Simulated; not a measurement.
**GeSe: single-point calculation (part 1 of 2)**

- system: GeSe (slab, 8 atoms in the cell)
- method: DFT PBE+D3(BJ), scalar-relativistic, plane waves, PAW, PAW set soft_1, no spin polarisation

The structure derives from an entry of the Crystallography Open Database. Figures and captions count atoms from 1; the log counts them from 0 in places.

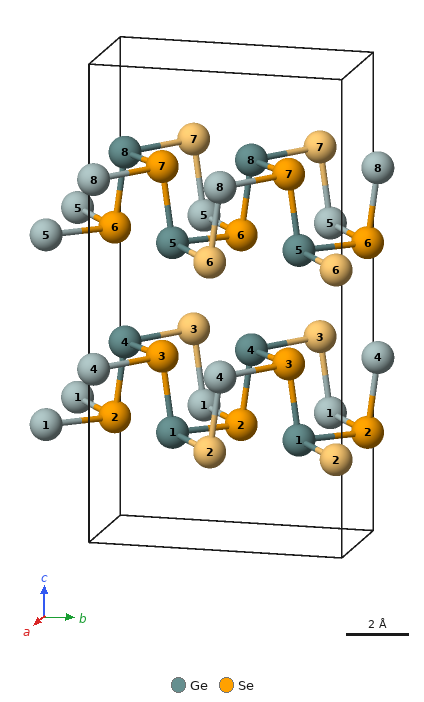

The structure (ball-and-stick view of the 1 × 2 repeat of the cell, with the vacuum cut short, seen slightly off an axis; neighbours outside the cell are drawn fainter; atoms are numbered from 1 in the order of the input).

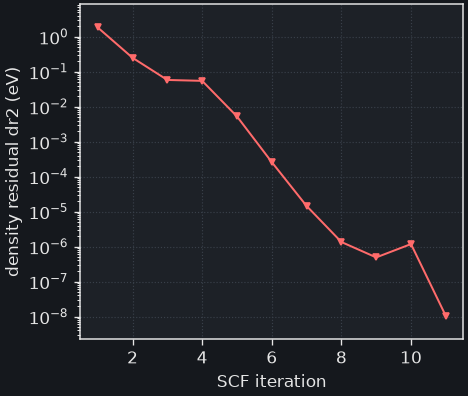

Convergence of the self-consistent field: density residual dr2 against the SCF iteration. The residual comes down, with one marked jump up, by a factor of about 2.5, at step 10.

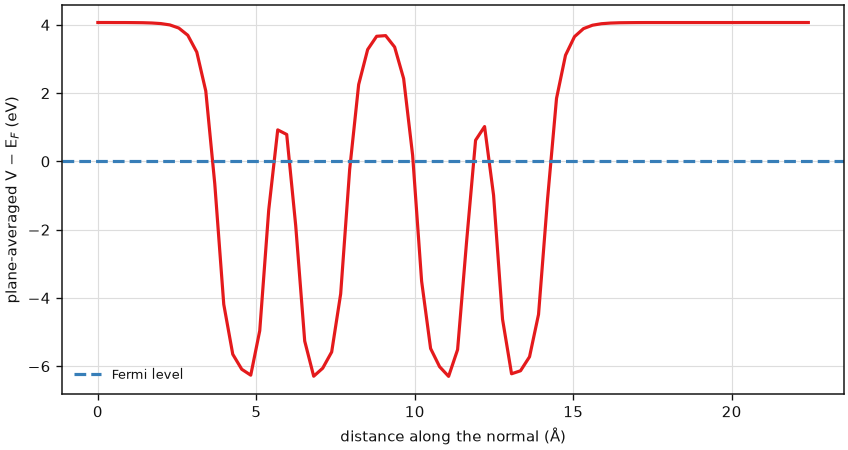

Plane average of the electrostatic potential energy of an electron across the cell, from the Fermi level. The vacuum level lies 4.07 eV above the Fermi level.

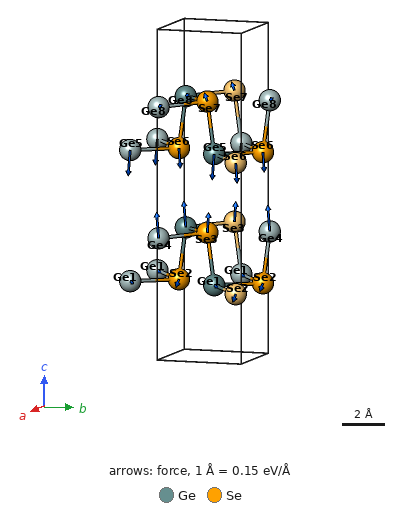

Forces on the atoms as blue arrows (ball-and-stick view of the cell of the calculation, with the vacuum cut short, seen slightly off an axis; neighbours outside the cell are drawn fainter; atoms are numbered from 1 in the order of the input). The largest act on Ge4, Ge5 (0.19 eV/Å); Se3, Se6 (0.15 eV/Å); Se2, Se7 (0.07 eV/Å). The geometry is not a stationary point of this energy.

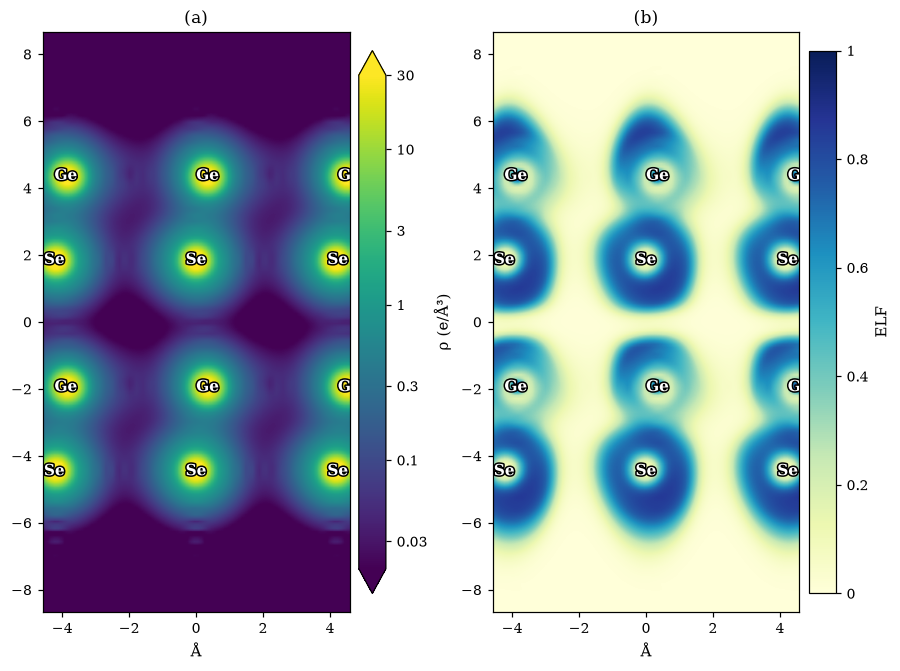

(a) valence electron density; (b) ELF on the (100) plane of the calculation cell, a cut from vacuum to vacuum. Ge–Se (2.54 Å): ρ at the midpoint is about 0.48 e/Å³; the ELF is about 0.70 at the midpoint. The density dies away to nearly zero in the vacuum. The strong features right at Ge lie inside the PAW spheres (semicore, d or f shells) and say nothing about bonding. In a PAW calculation such maps are meaningful between the atoms, not at the nuclei.

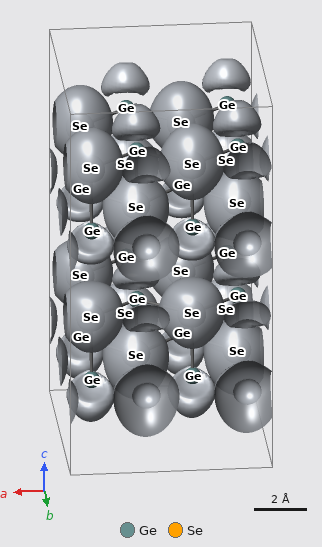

Isosurface of the electron localisation function at 0.6 (grey), seen at an oblique angle. Core shells and regions of very low density are left out. Sticks mark near contacts. Counts are for one cell; the picture repeats the cell along the surface. Along the contacts the grid gives the following. Ge–Se (2.54 Å): the ELF is about 0.70 at the midpoint. Ge–Se (2.66 Å): the ELF is about 0.60 at the midpoint.

The input and output of the run follow.

**The input**
```yaml
crystal:
  lattice:
    - [3.9628572741, 0.0, 0.0]
    - [0.0, 4.2334888656, 0.0]
    - [0.0, 0.0, 22.7020379072]
  atoms:
    - { symbol: Ge, position: [0.75, 0.5989649146, 0.2021365043] }
    - { symbol: Se, position: [0.25, 0.0174857244, 0.1982200901] }
    - { symbol: Se, position: [0.75, 0.5174857244, 0.3127921371] }
    - { symbol: Ge, position: [0.25, 0.0989649146, 0.308875723] }
    - { symbol: Ge, position: [1.75, 1.5989649146, 0.4801300033] }
    - { symbol: Se, position: [1.25, 1.0174857244, 0.4762135892] }
    - { symbol: Se, position: [1.75, 1.5174857244, 0.5907856362] }
    - { symbol: Ge, position: [1.25, 1.0989649146, 0.586869222] }
basis:
  ecutwfc: 420
kpoints:
  mp_grid: { grid: [7, 6, 1] }
hamiltonian:
  xc: pbe
  pseudopotentials: { kind: paw, paw: { folder: soft_1 } }
  dispersion: d3bj
scf:
  occupations: { method: gaussian, width: 0.05 }
output:
  forces: true
  eigenvalues: true
  write_density: true
  write_potential: true
  elf: true
  volumetric_format: npy
efield:
  axis: 3
  dipole_correction: true
  ramp_width: 0.04
```

Command:
```bash
dft run input.yaml --threads 2 --pin off --max-ram 6144MiB --backend cpu --events-out ev --progress --plain --runs-dir out
```

**Output**
```
Engine: dft, x86_64-unknown-linux-gnu
Pseudopotentials: kind: paw
Pseudopotential: Ge, paw, valence charge 14, recommended cutoff 420 eV (normal), [file]
Pseudopotential: Se, paw, valence charge 16, recommended cutoff 420 eV (normal), [file]
Functional definition: PBE
  parameter kappa = 0.804
  parameter beta = 0.06672455060314922
  exchange = pbe_x(kappa = kappa, mu = beta*pi^2/3)
  correlation = pbe_c(beta = beta)
Crystal: 8 atoms, lattice volume = 380.866 Å³
Basis set: ecut = 420 eV, 7421 PW (Γ), exchange–correlation on 54×60×320 points (8 copies of the dense FFT grid, shifted against one another)
Bands: 72, of which v1, the nominal top of the filled ones, is band 60 counted from 1 (59 counted from 0)
Symmetry: 2 space group operations
k-points: 16 of 42 (time reversal used)
Non-local potential: Ge, projectors of the file, l = 0: 2, l = 1: 2, l = 2: 3, l = 3: 1
Non-local potential: Se, projectors of the file, l = 0: 2, l = 1: 2, l = 2: 3, l = 3: 1
PAW form: soft (Blöchl's): semilocal exchange-correlation on the pseudo side does not see the compensation charge
PAW one-centre angular grid: Ge, 590 points (default); XC on 64 Gauss nodes
PAW one-centre angular grid: Se, 590 points (default); XC on 64 Gauss nodes
Initial density: superposition of atomic densities (neutral atoms: chi_scale 0, normalization atom)
Initial wavefunctions: pseudopotential atomic-orbital guess
Functional: x = pbe(κ = 0.804, μ = 0.2195149727645171), c = pbe(β = 0.06672455060314922)
iter 1 solved again at ethr=1.53e-3 eV; its pass at ethr=3.10e-3 eV (dr2=1.84e0 eV) is discarded
```

The PBE+D3(BJ) single point behind this (8 atoms in its input) took 8.7 s on 2 threads of AMD EPYC 9R45 (Zen 5), with a peak memory of 0.84 GiB. The host was shared with other jobs. The program was a development build.
